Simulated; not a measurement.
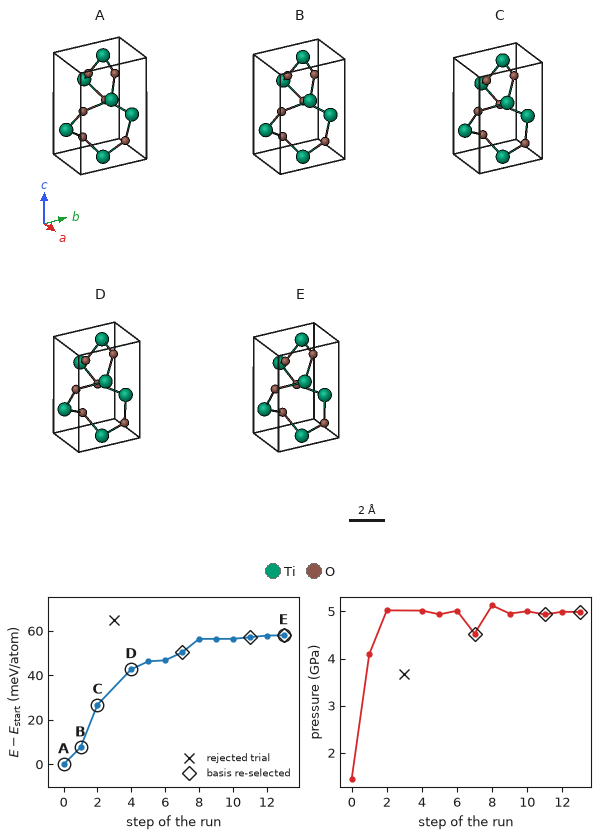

Frames of a relaxation of a crystal of TiO2 (set up in P3_121), marked on the history of the run. A ball-and-stick model of the cell of the calculation, seen from a free direction.

The run lets cell and atoms move.

All numbers below come from Kohn-Sham DFT of a periodic cell, PBE, built-in PAW.

Input
```yaml
crystal:
  lattice:
    - [5.5822227355, 0.0, 0.0]
    - [-2.7911113678, 4.8343466985, 0.0]
    - [0.0, 0.0, 6.08246788]
  atoms:
    - { symbol: Ti, position: [0.46693675, 0.0, 0.3333333333] }
    - { symbol: Ti, position: [0.0, 0.46693675, 0.6666666667] }
    - { symbol: Ti, position: [0.53306325, 0.53306325, 0.0] }
    - { symbol: O, position: [0.58106572, 0.85143318, 0.1206639333] }
    - { symbol: O, position: [0.72963254, 0.14856682, 0.5460027333] }
    - { symbol: O, position: [0.27036746, 0.41893428, 0.7873306] }
    - { symbol: O, position: [0.85143318, 0.58106572, 0.8793360667] }
    - { symbol: O, position: [0.14856682, 0.72963254, 0.4539972667] }
    - { symbol: O, position: [0.41893428, 0.27036746, 0.2126694] }
hamiltonian:
  xc: pbe
  pseudopotentials: { kind: paw }
kpoints:
  mp_grid: { grid: [5, 5, 4] }
scf:
  occupations: { method: fermi_dirac, width: 0.05 }
output:
  forces: true
  stress: true
  eigenvalues: true
  write_density: true
  write_potential: true
  elf: true
  volumetric_format: npy
relax:
  f_tol: 0.01
  max_steps: 40
  cell: { stress_tol: 0.05, p_target: 5.0 }
```

Command:
```bash
dft run input.yaml --threads 4 --pin off --max-ram 11264MiB --backend cpu --events-out ev --progress --plain --runs-dir out
```

Describe the path.

Answer. Over 9 accepted moves (13 points after the start) the energy rises by 58.0 meV per atom. With the target pressure of 5 GPa, the enthalpy E + pV changes by −56.1 meV per atom. The largest force component goes from 0.046 to 0.00072 eV/Å. The pressure goes from 1.45 to 4.99 GPa. The line search rejected the trial step at point 3 of the run, counted from 0. The SCF was repeated 3 times at an unchanged geometry on a basis and grid sized afresh for the cell, which shifted the energy by 3.6 meV per atom at most. The largest moves relative to the cell, 0.38 Å, are those of O atoms. By element the largest moves are O 0.38 Å, Ti 0.17 Å. The drawn cell changes as follows: a = b 5.582 → 5.131 Å (−8.1 %), c 6.082 → 5.757 Å (−5.4 %); the volume changes by −20.0 %. Among the contacts that change: O–Ti 1.815 → 1.810 Å. Among the angles between lasting bonds that change: Ti–O–Ti 145.3° → 127.7°, O–Ti–O 109.3° → 113.6°, O–Ti–O 108.9° → 105.4°. The space group stays P3_121 (No. 152). From step 0 to 1: O atoms move most (0.07 Å), volume −4.8 %, energy +7.6 meV per atom. From step 1 to 2: O atoms move most (0.19 Å), volume −9.2 %, energy +19.2 meV per atom. From step 2 to 4: O atoms move most (0.09 Å), volume −4.8 %, energy +16.0 meV per atom. From step 4 to 13: O atoms move most (0.04 Å), volume −2.7 %, energy +15.3 meV per atom.

```tsv
step	E − E(0), meV/atom	largest force component, eV/Å	pressure, GPa	volume, Å³/atom	note
0	0.00	0.0464	1.45	18.238	
1	7.58	0.1514	4.09	17.355	
2	26.80	0.1472	5.02	15.755	
3	64.96	0.3355	3.66	14.406	rejected
4	42.76	0.0351	5.02	14.992	
5	46.31	0.0419	4.94	14.860	
6	46.78	0.0018	5.01	14.841	
7	50.34	0.0016	4.53	14.841	same geometry, new basis
8	56.41	0.0108	5.13	14.613	
9	56.42	0.0041	4.95	14.612	
10	56.43	0.0001	5.00	14.612	
11	57.14	0.0002	4.93	14.612	same geometry, new basis
12	57.93	0.0007	4.99	14.583	
13	58.01	0.0007	4.99	14.583	same geometry, new basis
```

The PBE cell relaxation behind this (9 atoms in its input) needed 55 s on 4 threads of Arm Neoverse V1, with a peak memory of 0.55 GiB. The host was shared with other jobs. The program was a development build.
